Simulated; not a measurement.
# Calculations on TiAl3

**1. Relaxation**

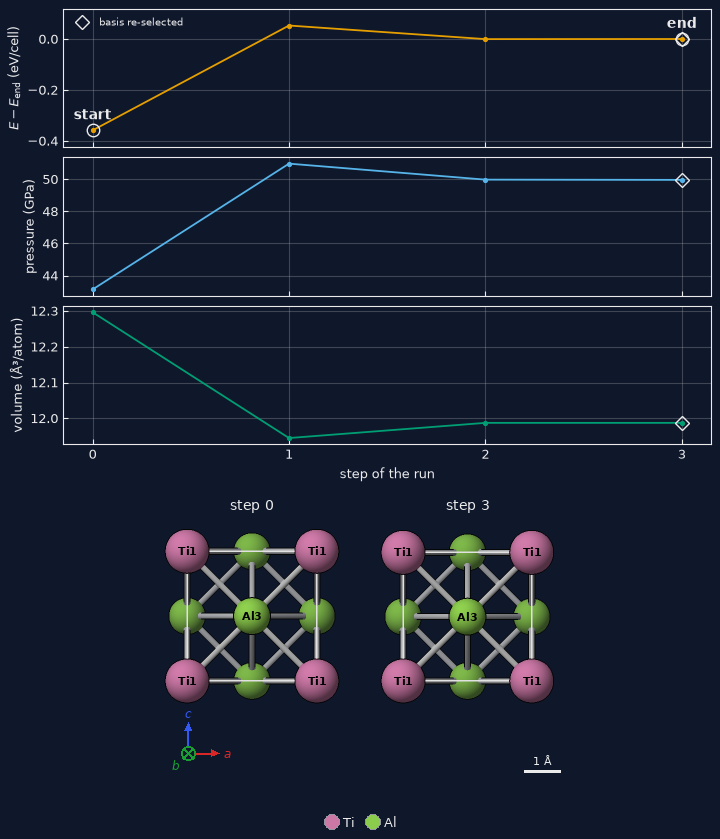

First and last geometry of a relaxation of crystalline TiAl3 (set up in Pm-3m), with the history of the run. The picture is a ball-and-stick view of the cell of the calculation, seen along the b axis.

Case: relaxed at 50 GPa.

Level of theory: DFT PBE, scalar-relativistic, plane waves, PAW. Set-up: plane-wave cutoff 420 eV; k-point mesh 12 × 12 × 12; occupations gaussian; smearing width 0.1 eV; target pressure 50 GPa; no spin polarisation; cell and atoms relaxed; force threshold 0.008 eV/Å; at most 50 steps.

Q: What do the curves and the structures tell?

A: It converged. No atom moves by more than 0.005 Å relative to the cell. The volume changes by −2.5 %, with a = b = c 3.664 → 3.633 Å (−0.8 %). Among the contacts that change: Al–Al 2.591 → 2.569 Å, Al–Ti 2.591 → 2.569 Å. The space group stays Pm-3m (No. 221). After 2 accepted moves (3 points after the start) the energy has risen by 0.359 eV per cell of the calculation. With the target pressure of 50 GPa, the enthalpy E + pV changes by −27.1 meV per cell of the calculation. All forces vanish by symmetry, so only the cell relaxes. Pressure: 43.14 GPa at the start and 49.96 GPa at the end. At 1 point the geometry stayed and the basis and grid were re-selected for the new cell (energy shift of 0.5 meV per cell of the calculation at most each time). The run took 16 s on 1 thread of Arm Neoverse V2, on a shared host, peak memory 0.35 GiB.

**2. Relaxation**

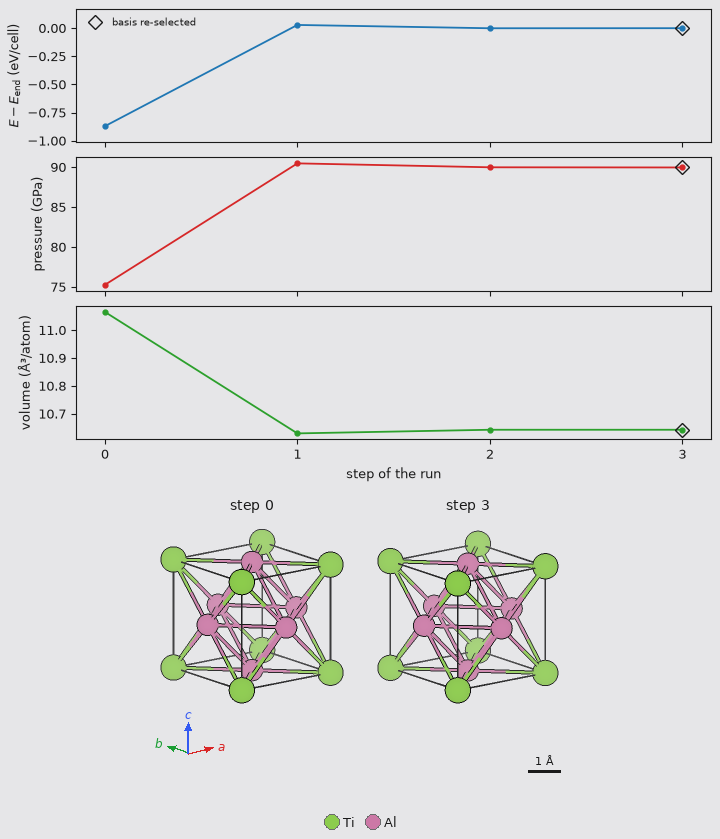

First and last geometry of a relaxation of solid TiAl₃ (set up in Pm-3m), with the history of the run. The picture is a ball-and-stick view of the cell of the calculation, seen from a free direction.

Case: relaxed at 90 GPa.

Theory: DFT PBE, scalar-relativistic, plane waves, PAW. Settings: plane-wave cutoff 420 eV; k-point mesh 12 × 12 × 12; occupations gaussian; smearing width 0.1 eV; target pressure 90 GPa; no spin polarisation; cell and atoms relaxed; force threshold 0.008 eV/Å; at most 50 steps.

Q: Read the history and describe the run.

A: It converged. The energy rises by 0.870 eV per cell of the calculation in 2 accepted moves (3 points after the start). With the target pressure of 90 GPa, the enthalpy E + pV changes by −80.0 meV per cell of the calculation. All forces vanish by symmetry, so only the cell relaxes. The pressure goes from 75.26 to 89.96 GPa. At 1 point the geometry stayed and the basis and grid were re-selected for the new cell (energy shift of 0.7 meV per cell of the calculation at most each time). The atoms keep their places relative to the cell (all moves are under 0.005 Å). The drawn cell changes as follows: a = b = c 3.537 → 3.492 Å (−1.3 %); the volume changes by −3.8 %. Near-neighbour distances that change, for instance: Al–Ti 2.501 → 2.469 Å, Al–Al 2.501 → 2.469 Å. The space group stays Pm-3m (No. 221).

**3. Series**

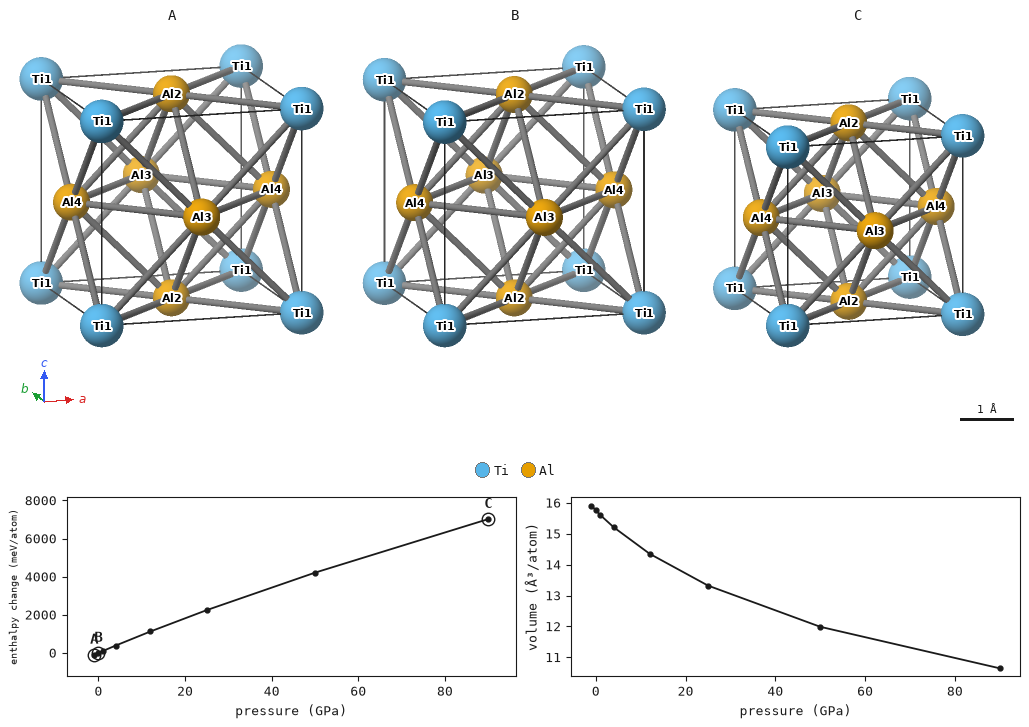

Members of a series of calculations on solid TiAl₃ (set up in Pm-3m), marked on the first curve. Style: ball-and-stick. Shown: the cell of the calculation, slightly off an axis.

Method: DFT PBE, scalar-relativistic, plane waves, PAW. Settings: plane-wave cutoff 420 eV; occupations gaussian; smearing width 0.1 eV; no spin polarisation. The k-mesh is chosen for each cell (10×10×10, 12×12×12).

Question: How does the crystal respond to pressure?

Answer: The structure is relaxed at several pressures. A (pressure −1.0 GPa): enthalpy change −98.8 meV/atom, volume 15.91 Å³ per atom. B (pressure 0.0 GPa): enthalpy change 0.0 meV/atom, volume 15.76 Å³ per atom. C (pressure 90.0 GPa): enthalpy change 7022 meV/atom, volume 10.64 Å³ per atom. The rest compares A with C. The drawn cell changes as follows: a = b = c 3.993 → 3.492 Å (−12.5 %); the volume changes by −33.1 %. Among the bonded contacts that change: Al–Ti 2.823 → 2.469 Å, Al–Al 2.823 → 2.469 Å.
